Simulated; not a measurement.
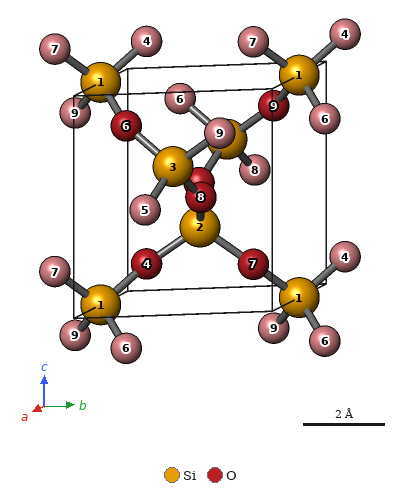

Figure 1. The input geometry (ball-and-stick view of the cell of the calculation, seen slightly off an axis; neighbours outside the cell are drawn fainter; atoms are numbered from 1 in the order of the input). An atom can appear more than once, as a periodic image. Near neighbours in the periodic cell (some may lie outside the picture): Si has 4 O at 1.62 Å; O has 2 Si at 1.62 Å.

## SiO2: geometry relaxation

System: SiO2 (P6₂22, 9 atoms in the cell).
Method: DFT PBE, scalar-relativistic, plane waves, PAW, no spin polarisation.

The structure derives from an entry of the Crystallography Open Database. Figures and captions count atoms from 1; the log counts them from 0 in places.

**Log**
```
Engine: dft, aarch64-unknown-linux-gnu
Pseudopotentials: kind: paw
Pseudopotential: Si, paw, valence charge 4, recommended cutoff 420 eV (normal), Si.paw
Pseudopotential: O, paw, valence charge 6, recommended cutoff 420 eV (normal), O.paw
Functional definition: PBE
  parameter kappa = 0.804
  parameter beta = 0.06672455060314922
  exchange = pbe_x(kappa = kappa, mu = beta*pi^2/3)
  correlation = pbe_c(beta = beta)
Crystal: 9 atoms, lattice volume = 126.038 Å³
Basis set: ecut = 420 eV, 2485 PW (Γ), exchange–correlation on 72×72×80 points (8 copies of the dense FFT grid, shifted against one another)
Bands: 33, of which v1, the nominal top of the filled ones, is band 24 counted from 1 (23 counted from 0)
Symmetry: 12 space group operations
Space group: P6222 (ITA 180), of the structure as read, at distance tolerance 5.0e-5 Å
k-points: 21 of 144 (time reversal used)
Non-local potential: Si, projectors of the file, l = 0: 2, l = 1: 2, l = 2: 2
Non-local potential: O, projectors of the file, l = 0: 2, l = 1: 2, l = 2: 1
PAW form: soft (Blöchl's): semilocal exchange-correlation on the pseudo side does not see the compensation charge
PAW one-centre angular grid: Si, 110 points (default); XC on 64 Gauss nodes
PAW one-centre angular grid: O, 110 points (default); XC on 64 Gauss nodes
Initial density: superposition of atomic densities (neutral atoms: chi_scale 0, normalization atom), corrected by the library's trained network
Initial wavefunctions: pseudopotential atomic-orbital guess
Functional: x = pbe(κ = 0.804, μ = 0.2195149727645171), c = pbe(β = 0.06672455060314922)
SCF iter   1: F=—  HF=-5322.189542 eV  |F-HF|=—  |Δ(HF+E_count)|=         —  Δρ=1.67e-3  dr2=2.21e-3  ethr=1.77e-3  ⟨swp⟩=7.0  Hψ=3712  notcnv=0  defer=1
preconditioner: auto → Resta (q_TF=auto, 2.323 Å⁻¹)  ε∞=2.9  [insulator: Δε(μ)=5.540 eV  Ē_g=16.580 eV  σ=0.020 eV  W_gap=1.00  n_scr=22 (ndim 8)  ℏωp=22.9 eV  f_vac=0.198  D(μ)=0.00/eV (n_scr^D=0)  ε∞_Penn≈2.9]
SCF iter   2: F=—  HF=-5322.192015 eV  |F-HF|=—  |Δ(HF+E_count)|=   2.47e-3  Δρ=5.66e-4  dr2=1.89e-4  ethr=4.60e-6  ⟨swp⟩=3.0  Hψ=1768  notcnv=0  defer=46
SCF iter   3: F=—  HF=-5322.192424 eV  |F-HF|=—  |Δ(HF+E_count)|=   4.09e-4  Δρ=2.16e-4  dr2=3.75e-5  ethr=3.93e-7  ⟨swp⟩=3.0  Hψ=1218  notcnv=0  defer=46
SCF iter   4: F=—  HF=-5322.192435 eV  |F-HF|=—  |Δ(HF+E_count)|=   1.07e-5  Δρ=3.81e-5  dr2=1.73e-6  ethr=7.82e-8  ⟨swp⟩=2.0  Hψ=1026  notcnv=0  defer=46
SCF iter   5: F=—  HF=-5322.192436 eV  |F-HF|=—  |Δ(HF+E_count)|=   1.61e-6  Δρ=9.90e-6  dr2=1.33e-7  ethr=3.61e-9  ⟨swp⟩=2.9  Hψ=1297  notcnv=0  defer=46
SCF iter   6: F=-5322.192436 eV  HF=-5322.192436 eV  |F-HF|=6.70e-9  |Δ(HF+E_count)|=   1.05e-7  Δρ=2.19e-6  dr2=7.89e-9  ethr=2.08e-10  ⟨swp⟩=14.6  Hψ=4951  notcnv=0
SCF 1 converged in 6 iterations: F = -5322.192436 eV  dr2 = 7.89e-9
  greatest PAW one-centre occupation: 0.860 electrons in one spin orbital (limit 2), on the O atom at site 6 (counted from 0), in its partial waves of l = 0
relax step   1: F+E_penalty+E_count = -5322.19243642 eV  Δ(F+E_penalty+E_count) = +0.000e0 eV  max|allowed force component| = 3.331e-3 eV/Å  Δτ_max = 0.0000 Å  P = +0.027 GPa  Ω = 126.038 Å³  (6 SCF iters, dr2 threshold 1.00e-7 eV, accepted)
Initial density: handed on by an earlier stage of this run
Initial wavefunctions: pseudopotential atomic-orbital guess (no wavefunctions were taken with the density)
iter 1 solved again at ethr=2.07e-7 eV; its pass at ethr=3.10e-3 eV (dr2=9.96e-5 eV) is discarded
SCF iter   1: F=—  HF=-5322.192508 eV  |F-HF|=—  |Δ(HF+E_count)|=         —  Δρ=2.16e-6  dr2=4.46e-9  ethr=2.07e-7  ⟨swp⟩=3.3  Hψ=5753  notcnv=0
eigensolver tolerance schedule: the retry pair's looser diagonalisation over-reported the residual by 22321.95 of it (diagonalisation noise at an unbounded share of the residual, at the tolerance the schedule requests for it); recorded, not acted on — ethr = c·dr2/N_el stays at c = 1.0e-1
preconditioner: auto → Resta (q_TF=auto, 2.323 Å⁻¹)  ε∞=2.9  [insulator: Δε(μ)=5.554 eV  Ē_g=16.591 eV  σ=0.020 eV  W_gap=1.00  n_scr=22 (ndim 8)  ℏωp=22.9 eV  f_vac=0.196  D(μ)=0.00/eV (n_scr^D=0)  ε∞_Penn≈2.9]
SCF iter   2: F=—  HF=-5322.192436 eV  |F-HF|=—  |Δ(HF+E_count)|=   7.11e-5  Δρ=1.58e-6  dr2=4.39e-9  ethr=9.29e-12  ⟨swp⟩=4.1  Hψ=1875  notcnv=0
SCF iter   3: F=—  HF=-5322.192436 eV  |F-HF|=—  |Δ(HF+E_count)|=   4.87e-9  Δρ=8.04e-7  dr2=1.26e-9  ethr=9.15e-12  ⟨swp⟩=2.0  Hψ=991  notcnv=0
SCF iter   4: F=—  HF=-5322.192436 eV  |F-HF|=—  |Δ(HF+E_count)|=   2.25e-9  Δρ=5.03e-7  dr2=2.18e-10  ethr=2.64e-12  ⟨swp⟩=2.0  Hψ=1074  notcnv=0
SCF iter   5: F=-5322.192436 eV  HF=-5322.192436 eV  |F-HF|=6.37e-11  |Δ(HF+E_count)|=  3.00e-11  Δρ=1.88e-7  dr2=2.64e-11  ethr=1.00e-12  ⟨swp⟩=7.2  Hψ=3343  notcnv=0
SCF 2 converged in 5 iterations: F = -5322.192436 eV  dr2 = 2.64e-11
  greatest PAW one-centre occupation: 0.860 electrons in one spin orbital (limit 2), on the O atom at site 8 (counted from 0), in its partial waves of l = 0
relax step   2: F+E_penalty+E_count = -5322.19243642 eV  Δ(F+E_penalty+E_count) = -2.114e-9 eV  max|allowed force component| = 3.342e-3 eV/Å  Δτ_max = 0.0000 Å  P = +0.027 GPa  Ω = 126.038 Å³  stress off target by 2.93e-2 GPa  SCF on the basis re-selected at this cell (its energy is not comparable with the rows above)  (5 SCF iters)
```

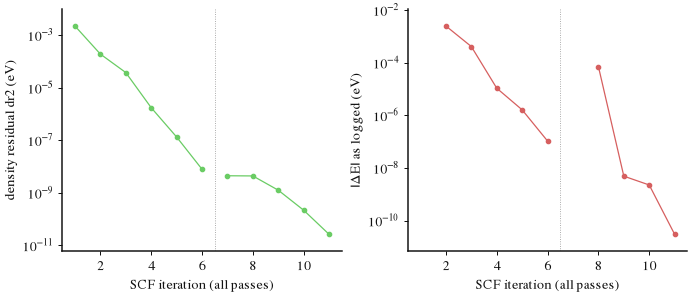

Figure 2. Convergence of the self-consistent field: density residual dr2 and size of the energy change against the SCF iteration. The dotted lines part the SCF passes of the relaxation: geometry steps, rejected trials and re-solves on a re-selected basis. The passes take 6 and 5 iterations.

```
basis re-selected at this cell: Δ(F+E_penalty+E_count) = -2.114e-9 eV, ΔP = -0.000 GPa vs the last step (what re-selecting the basis moved, of the pressure what is left beyond the Pulay correction that the steps carried, after the strain that the cell walked since its last selection, with what the two solves' SCF thresholds leave and, on support functions, any second-order correction that the steps lacked; it is no measure of the basis error at this ecutwfc). This SCF's stress stands 2.93e-2 GPa from its target on what of the cell is left free (relax.cell.stress_tol is 5.00e-2 GPa) and its largest allowed force component is 3.34e-3 eV/Å (relax.f_tol is 5.00e-3 eV/Å): within both
SCF converged after 5 iterations
Free energy (F): -5322.192436 eV
Harris-Foulkes:  -5322.192436 eV  (|F-HF|=6.37e-11)
Internal energy: -5322.192436 eV  (E = F + TS)
E sigma→0 (E₀):  -5322.192436 eV
Fermi energy:    4.417111 eV
--- Per-component energies (eV) ---
  E_band       = -250.155743
  E_kinetic    = 1204.589427
  E_local      = -3193.771420  (includes V_loc(G=0)·N_el)
  E_nonlocal   = 359.429559
  E_hartree    = 1159.417689
  E_xc         = -611.461517
  E_vxc        = -709.565046  (∫ρ·V_xc dr)
  E_paw        = -2493.639047  (= ΣΔE_a)
  E_vpaw       = -229.689347  (= ΣTr[D̂ρ^β])
  E_aug_tail   = 0.015598  (compensation charges beyond the density's cutoff)
  E_ewald      = -1746.772725
  E_smearing   = -0.000000  (= −TS)
  E_closure    = 0.000000  (closes the sum)
  Σ components = -5322.192436   (vs F -5322.192436, Δ=0.00e0)
--- Forces (eV/Å), atoms counted from 1 ---
  atom   1  Si     0.00000000     0.00000000     0.00000000
  atom   2  Si     0.00000000     0.00000000    -0.00000000
  atom   3  Si     0.00000000     0.00000000    -0.00000000
  atom   4  O      0.00289447     0.00167112     0.00000000
  atom   5  O      0.00000000     0.00334225     0.00000000
  atom   6  O     -0.00289447     0.00167112    -0.00000000
  atom   7  O     -0.00289447    -0.00167112     0.00000000
  atom   8  O      0.00000000    -0.00334225     0.00000000
  atom   9  O      0.00289447    -0.00167112     0.00000000
  max |Σ_I F_I| component: 9.97e-18 eV/Å
--- Stress (GPa, compression-positive) ---
        0.025373       0.000000       0.000000
        0.000000       0.025373       0.000000
        0.000000       0.000000       0.029255
  P = ⅓ Tr σ = 0.0267 GPa (0.267 kbar)
--- Band table (eV; the first three rows and the last of 21) ---
  k-point 0: bands = ["-17.6293", "-16.2159", "-16.2159", "-15.6321", "-15.6013", "-15.6013", "-6.8300", "-6.8300", "-4.0225", "-3.7127", "-3.6191", "-3.6191", "-1.1694", "-1.1094", "-1.1094", "-0.8539", "-0.0275", "-0.0187", "-0.0187", "0.6794", "0.6794", "1.2025", "1.2025", "1.4631", "7.1938", "10.5016", "10.5016", "10.7516", "10.7516", "11.4318", "12.5322", "13.7173", "14.4350"]
  k-point 1: bands = ["-17.5204", "-16.7443", "-15.7694", "-15.6264", "-15.6042", "-15.6031", "-7.6722", "-5.7306", "-4.0782", "-3.9795", "-3.9598", "-3.1678", "-1.1811", "-1.0621", "-0.8938", "-0.6941", "-0.2774", "-0.1293", "-0.0445", "0.0671", "0.7267", "1.1673", "1.5263", "1.5779", "7.7448", "10.1958", "10.2401", "10.6775", "11.4195", "11.8140", "12.2358", "13.5066", "13.7288"]
  k-point 2: bands = ["-17.2092", "-17.2092", "-15.6142", "-15.6142", "-15.6045", "-15.5881", "-7.9932", "-4.6792", "-4.6792", "-4.1213", "-4.1213", "-2.9369", "-1.0135", "-1.0135", "-0.7767", "-0.4229", "-0.4229", "-0.3782", "-0.3782", "-0.1167", "0.5305", "1.3530", "1.6387", "1.6387", "9.0177", "9.0177", "10.0668", "11.3204", "11.3204", "12.1038", "12.7528", "12.7528", "13.4288"]
  k-point 20: bands = ["-17.1508", "-16.5138", "-16.5138", "-15.6428", "-15.6256", "-15.6256", "-6.2610", "-6.2610", "-5.1569", "-3.5699", "-3.5699", "-3.3775", "-1.5319", "-1.1649", "-1.1649", "-0.4172", "-0.2770", "-0.2770", "0.6545", "0.6545", "0.7688", "0.8036", "1.0041", "1.0041", "9.8198", "11.0337", "11.0337", "11.2415", "11.5104", "11.5104", "11.9925", "11.9925", "13.0123"]
--- Relaxed structure (1 steps of the walk, 1 accepted, 1 SCFs on fresh bases) ---
  F+E_penalty+E_count = -5322.19243642 eV   max|allowed force component| = 3.342e-3 eV/Å   (the final SCF, on the basis selected at the relaxed cell)
  cell:  # Å, volume = 126.0385 Å³
    - [5.104896056760851, 0.0, 0.0]
    - [-2.5524480283804256, 4.420969668833904, 0.0]
    - [0.0, 0.0, 5.5846859316]
  atoms:
    - { symbol: Si, position: [0.5, 0.0, 0.0] }
    - { symbol: Si, position: [0.5, 0.5, 0.3333333333333333] }
    - { symbol: Si, position: [0.0, 0.5, 0.6666666666666667] }
    - { symbol: O, position: [0.4159266472666667, 0.20796332363333334, 0.16666666666666666] }
    - { symbol: O, position: [0.20796332363333334, 0.41592664726666667, 0.49999999999999994] }
    - { symbol: O, position: [0.7920366763666667, 0.20796332363333334, 0.8333333333333334] }
    - { symbol: O, position: [0.5840733527333333, 0.7920366763666667, 0.16666666666666666] }
    - { symbol: O, position: [0.7920366763666667, 0.5840733527333333, 0.49999999999999994] }
    - { symbol: O, position: [0.20796332363333334, 0.7920366763666667, 0.8333333333333334] }
```

**Trajectory as extended XYZ (Å, eV, eV/Å), 2 frames, from step=1 to step=2**
```
9
Lattice="5.1049 0.0000 0.0000 -2.5524 4.4210 0.0000 0.0000 0.0000 5.5847" Properties=species:S:1:pos:R:3:forces:R:3 step=1 energy=-5322.19244 pressure_GPa=0.03
Si    2.5524    0.0000    0.0000    0.0000   0.0000   0.0000
Si    1.2762    2.2105    1.8616    0.0000   0.0000   0.0000
Si   -1.2762    2.2105    3.7231    0.0000   0.0000   0.0000
O     1.5924    0.9194    0.9308    0.0029   0.0017   0.0000
O     0.0000    1.8388    2.7923    0.0000   0.0033   0.0000
O     3.5124    0.9194    4.6539   -0.0029   0.0017   0.0000
O     0.9600    3.5016    0.9308   -0.0029  -0.0017   0.0000
O     2.5524    2.5822    2.7923    0.0000  -0.0033   0.0000
O    -0.9600    3.5016    4.6539    0.0029  -0.0017   0.0000
9
Lattice="5.1049 0.0000 0.0000 -2.5524 4.4210 0.0000 0.0000 0.0000 5.5847" Properties=species:S:1:pos:R:3:forces:R:3 step=2 energy=-5322.19244 pressure_GPa=0.03
Si    2.5524    0.0000    0.0000    0.0000   0.0000   0.0000
Si    1.2762    2.2105    1.8616    0.0000   0.0000   0.0000
Si   -1.2762    2.2105    3.7231    0.0000   0.0000   0.0000
O     1.5924    0.9194    0.9308    0.0029   0.0017   0.0000
O     0.0000    1.8388    2.7923    0.0000   0.0033   0.0000
O     3.5124    0.9194    4.6539   -0.0029   0.0017   0.0000
O     0.9600    3.5016    0.9308   -0.0029  -0.0017   0.0000
O     2.5524    2.5822    2.7923    0.0000  -0.0033   0.0000
O    -0.9600    3.5016    4.6539    0.0029  -0.0017   0.0000
```

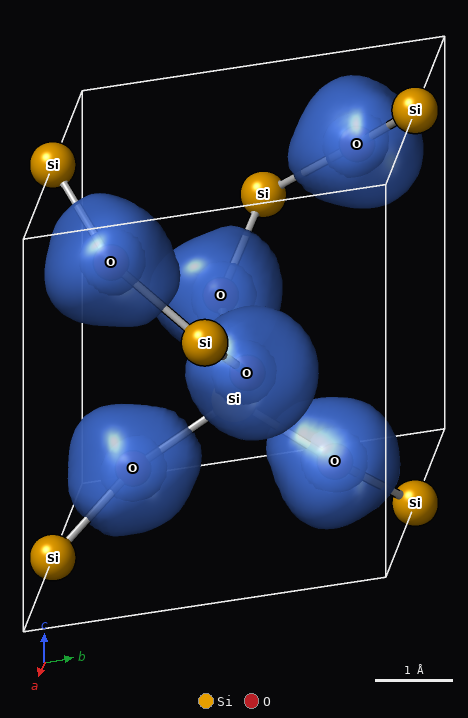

Figure 3. Isosurface of the ELF at 0.75 (blue), seen at an oblique angle. Only the valence region is drawn (cores and ρ < 0.01 e/Å³ removed). Sticks mark near contacts. The outline is the cell set on symmetry axes. The plotted fields are those of the smooth pseudo-waves, so they aren't physical inside the PAW spheres.

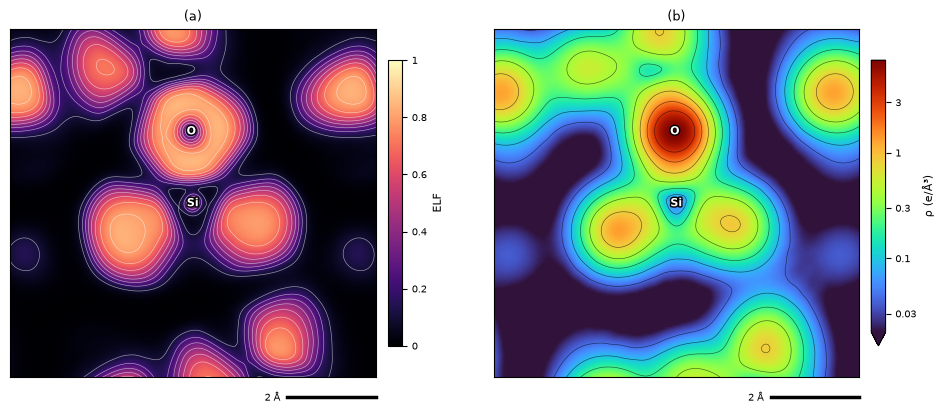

Figure 4. (a) ELF; (b) valence charge density (pseudo) on the (111) plane of the conventional cell. Atoms in the plane: Si and O. Away from the nuclei the density in this plane falls to 0.007 e/Å³ at its lowest.

This output came from the following input.

**Input file**
```yaml
crystal:
  lattice:
    - [5.1048960568, 0.0, 0.0]
    - [-2.5524480284, 4.4209696688, 0.0]
    - [0.0, 0.0, 5.5846859316]
  atoms:
    - { symbol: Si, position: [0.5, 0.0, 0.0] }
    - { symbol: Si, position: [0.5, 0.5, 0.3333333333] }
    - { symbol: Si, position: [0.0, 0.5, 0.6666666667] }
    - { symbol: O, position: [0.4159266473, 0.2079633236, 0.1666666667] }
    - { symbol: O, position: [0.2079633236, 0.4159266473, 0.5] }
    - { symbol: O, position: [0.7920366764, 0.2079633236, 0.8333333333] }
    - { symbol: O, position: [0.5840733527, 0.7920366764, 0.1666666667] }
    - { symbol: O, position: [0.7920366764, 0.5840733527, 0.5] }
    - { symbol: O, position: [0.2079633236, 0.7920366764, 0.8333333333] }
basis:
  ecutwfc: 420
kpoints:
  mp_grid: { grid: [6, 6, 4] }
hamiltonian:
  xc: pbe
scf:
  occupations: { method: gaussian, width: 0.02 }
output:
  forces: true
  stress: true
  eigenvalues: true
  write_density: true
  write_potential: true
  elf: true
  volumetric_format: npy
relax:
  adjacent_minimum: "off"
  f_tol: 0.005
  max_steps: 80
  cell: { stress_tol: 0.05 }
```

Run as:
```bash
dft run input.yaml --threads 2 --pin off --max-ram 5120MiB --backend cpu --events-out ev --progress --plain --runs-dir out
```

**Key numbers**

| quantity | value |
| --- | --- |
| outcome | converged |
| space group (tolerance 0.01 Å) | P6₂22 (180) |
| electrons treated | 48 |
| free energy | −5322.1924 eV |
| Fermi energy | 4.417 eV |
| gap on the k-point mesh | 5.55 eV |
| pressure | 0.03 GPa |
| final volume | 126.04 Å³ |
| largest force (length of the vector) at the end | 0.003 eV/Å |
| final cell | a = 5.105 Å, b = 5.105 Å, c = 5.585 Å, α = 90.00°, β = 90.00°, γ = 120.00° |
| hardware | 2 threads of Arm Neoverse V1, 24 GiB of memory available, shared host |
| wall time | 9.8 s (CPU time 19 s) |
| peak memory | 0.38 GiB |
